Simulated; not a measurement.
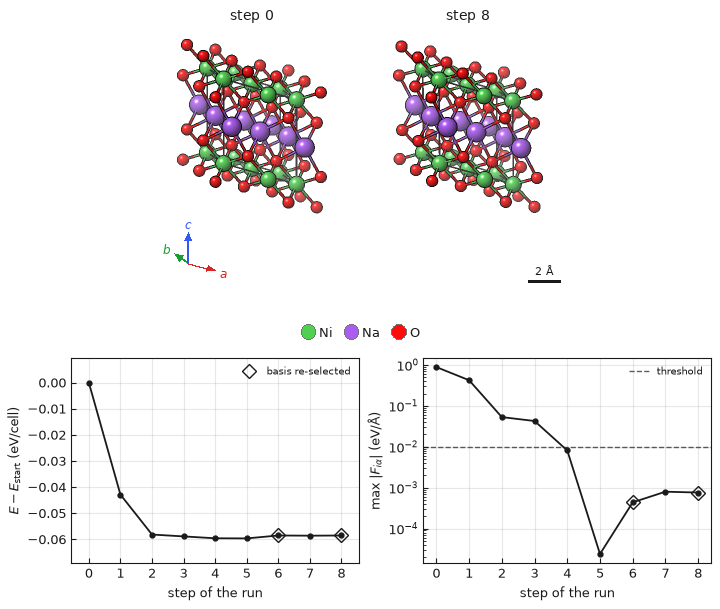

First and last geometry of a relaxation of solid NaNiO2 (set up in C2/m), with the history of the run. Style: ball-and-stick. Shown: the conventional cell (2 times the calculation's cell), slightly off an axis. Lengths and directions refer to the drawn axes.

The run lets cell and atoms move.

The calculation used Kohn-Sham DFT of a periodic cell, PBE with D3(BJ), built-in PAW.

Input
```yaml
crystal:
  lattice:
    - [2.665, -1.43, 0.0]
    - [2.665, 1.43, 0.0]
    - [-1.9576592612, 0.0, 5.2359975379]
  atoms:
    - { symbol: Ni, position: [0.0, 0.0, 0.0], spin: 1.0 }
    - { symbol: Na, position: [0.5, 0.5, 0.5] }
    - { symbol: O, position: [0.722, 0.722, 0.205] }
    - { symbol: O, position: [0.278, 0.278, 0.795] }
hamiltonian:
  xc: pbe
  pseudopotentials: { kind: paw }
  dispersion: d3bj
magnetization:
  spin_polarized: true
kpoints:
  mp_grid: { grid: [11, 11, 5] }
scf:
  occupations: { method: fermi_dirac, width: 0.05 }
output:
  forces: true
  stress: true
  write_density: true
  write_potential: true
  elf: true
  volumetric_format: npy
relax:
  f_tol: 0.01
  max_steps: 40
  cell: { stress_tol: 0.05 }
```

Command:
```bash
dft run input.yaml --threads 2 --pin off --max-ram 5632MiB --backend cpu --events-out ev --progress --plain --runs-dir out
```

### What do the curves and the structures tell?

It converged. The largest moves relative to the cell, 0.053 Å, are those of O atoms. Na and Ni stay in place. The drawn cell changes as follows: a 5.330 → 5.386 Å (+1.1 %), b 2.860 → 2.844 Å (−0.6 %), c 5.590 → 5.532 Å (−1.0 %), β 110.5° → 110.9°; the volume changes by −0.8 %. Among the contacts that change: Ni–O 1.952 → 1.906 Å, Na–O 2.291 → 2.318 Å, Na–Na 3.024 → 3.045 Å, Ni–O 2.168 → 2.184 Å. Among the angles between lasting bonds that change: Ni–O–Na 168.4° → 165.9°, Ni–O–Ni 94.2° → 96.5°, O–Ni–O 85.8° → 83.5°. The space group stays C2/m (No. 12). After 6 accepted moves (8 points after the start) the energy has fallen by 58.5 meV per cell of the calculation. Largest force component: 0.89 eV/Å at the start, 0.00076 eV/Å at the end. The pressure goes from −4.07 to 0.00 GPa. The SCF was repeated twice at an unchanged geometry on a basis and grid sized afresh for the cell, which shifted the energy by 1.1 meV per cell of the calculation at most.

Limits of the set-up: only the magnetic order of this start and cell was tried (total moment 1.0 μB per cell).

The PBE+D3(BJ) cell relaxation behind this (4 atoms in its input) took 57 s on 2 threads of Intel Xeon Platinum 8488C (Sapphire Rapids), with a peak memory of 0.68 GiB. The host was shared with other jobs. The program was a development build.
